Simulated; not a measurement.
The calculation's input:

```
crystal:
  lattice:
    - [-3.8911418677, 3.8911418677, -3.8911418677]
    - [7.7822837354, 3.8911418677, 0.0]
    - [0.0, -7.7822837354, -3.8911418677]
  atoms:
    - { symbol: Sr, position: [0.8571428571, 0.4285714286, 0.1428571429] }
    - { symbol: Sr, position: [0.1428571429, 0.5714285714, 0.8571428571] }
    - { symbol: Sr, position: [0.5714285714, 0.2857142857, 0.4285714286] }
    - { symbol: Sr, position: [0.4285714286, 0.7142857143, 0.5714285714] }
    - { symbol: Sr, position: [0.7142857143, 0.8571428571, 0.2857142857] }
    - { symbol: Sr, position: [0.0, 0.0, 0.0] }
    - { symbol: Sr, position: [0.2857142857, 0.1428571429, 0.7142857143] }
    - { symbol: Ti, position: [0.0714285714, 0.2857142857, 0.4285714286] }
    - { symbol: Ti, position: [0.3571428571, 0.4285714286, 0.1428571429] }
    - { symbol: Ti, position: [0.7857142857, 0.1428571429, 0.7142857143] }
    - { symbol: Ti, position: [0.6428571429, 0.5714285714, 0.8571428571] }
    - { symbol: Ti, position: [0.9285714286, 0.7142857143, 0.5714285714] }
    - { symbol: Ti, position: [0.2142857143, 0.8571428571, 0.2857142857] }
    - { symbol: Ti, position: [0.5, 0.0, 0.0] }
    - { symbol: Se, position: [0.2142857143, 0.3571428571, 0.2857142857] }
    - { symbol: O, position: [0.5, 0.5, 0.0] }
    - { symbol: O, position: [0.9285714286, 0.2142857143, 0.5714285714] }
    - { symbol: O, position: [0.7857142857, 0.6428571429, 0.7142857143] }
    - { symbol: O, position: [0.0714285714, 0.7857142857, 0.4285714286] }
    - { symbol: O, position: [0.3571428571, 0.9285714286, 0.1428571429] }
    - { symbol: O, position: [0.6428571429, 0.0714285714, 0.8571428571] }
    - { symbol: O, position: [0.3571428571, 0.4285714286, 0.6428571429] }
    - { symbol: O, position: [0.6428571429, 0.5714285714, 0.3571428571] }
    - { symbol: O, position: [0.0714285714, 0.2857142857, 0.9285714286] }
    - { symbol: O, position: [0.9285714286, 0.7142857143, 0.0714285714] }
    - { symbol: O, position: [0.2142857143, 0.8571428571, 0.7857142857] }
    - { symbol: O, position: [0.5, 0.0, 0.5] }
    - { symbol: O, position: [0.7857142857, 0.1428571429, 0.2142857143] }
    - { symbol: O, position: [0.1428571429, 0.0714285714, 0.3571428571] }
    - { symbol: O, position: [0.4285714286, 0.2142857143, 0.0714285714] }
    - { symbol: O, position: [0.8571428571, 0.9285714286, 0.6428571429] }
    - { symbol: O, position: [0.7142857143, 0.3571428571, 0.7857142857] }
    - { symbol: O, position: [0.0, 0.5, 0.5] }
    - { symbol: O, position: [0.2857142857, 0.6428571429, 0.2142857143] }
    - { symbol: O, position: [0.5714285714, 0.7857142857, 0.9285714286] }
  host:
    lattice:
      - [3.8911418677, 0.0, 0.0]
      - [0.0, 3.8911418677, 0.0]
      - [0.0, 0.0, 3.8911418677]
    atoms:
      - { symbol: Sr, position: [0.0, 0.0, 0.0] }
      - { symbol: Ti, position: [0.5, 0.5, 0.5] }
      - { symbol: O, position: [0.5, 0.0, 0.5] }
      - { symbol: O, position: [0.5, 0.5, 0.0] }
      - { symbol: O, position: [0.0, 0.5, 0.5] }
basis:
  ecutwfc: 420
  xc_grid: 2
kpoints:
  mp_grid: { grid: [3, 3, 3], shift: [0.0, 0.0, 0.0] }
hamiltonian:
  xc: pbesol
scf:
  occupations: { method: gaussian, width: 0.02 }
output:
  forces: true
  stress: false
  eigenvalues: true
  charged_corrections: { defect_position: [0.21428571, 0.35714286, 0.28571429] }
  write_density: true
  write_potential: true
  elf: true
  volumetric_format: npy
relax:
  adjacent_minimum: "off"
  f_tol: 0.03
  max_steps: 40
```

Launched as:

```sh
dft run input.yaml --threads 8 --pin off --max-ram 16384MiB --backend cpu --events-out ev --progress --plain --runs-dir out
```

The fields are those of the run's last geometry, not of the input's.

Computed without spin polarisation.

All numbers below come from an electronic-structure code, DFT PBEsol, scalar-relativistic, plane waves, PAW.

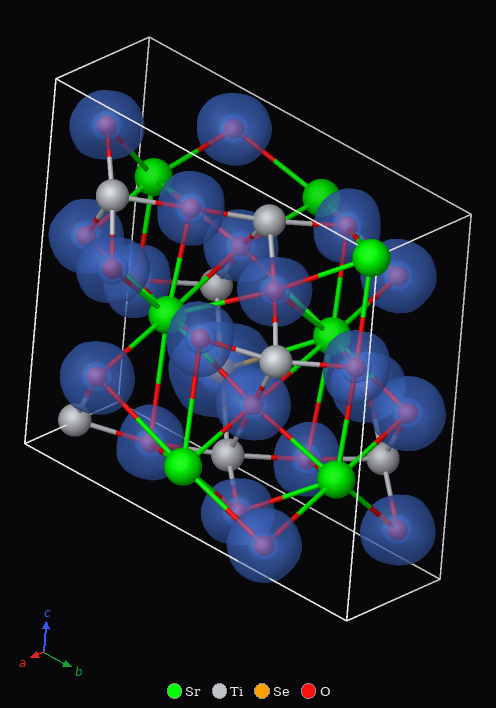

Sr$_{7}$Ti$_{7}$SeO$_{20}$ (cell with a defect). Isosurface of the electron localisation function at 0.7 (blue), seen slightly off an axis. Only the valence region is drawn (cores and ρ < 0.01 e/Å³ removed). Sticks mark near contacts.

Core electrons are frozen (PAW), and the valence fields are smoothed inside the atomic spheres.

What do the ELF domains correspond to?

At this value the surface marks out 20 regions wrapped around O (the valence shell of each) and one region wrapped around Se (its valence shell), counted in one cell of 35 atoms. Regions shared between cells count once.

Values along some short contacts:
Ti–O (1.78 Å): the ELF peaks at about 0.80 in the valence shell of O, 0.5 Å from its nucleus, and is about 0.25 at the midpoint; no localised pair shows between them. Ti–Se (2.30 Å): the ELF is about 0.45 at the midpoint.

Metal or insulator at this level of theory?

It is gapped, with a Kohn–Sham gap of 1.5 eV at the computed k-points, an upper bound to the gap of this method.

The PBEsol relaxation behind this (35 atoms in its input) took 2.8 min of wall time on 8 threads of Arm Neoverse V1, with a peak memory of 3.3 GiB. The machine was shared with other jobs. The program was a development build.
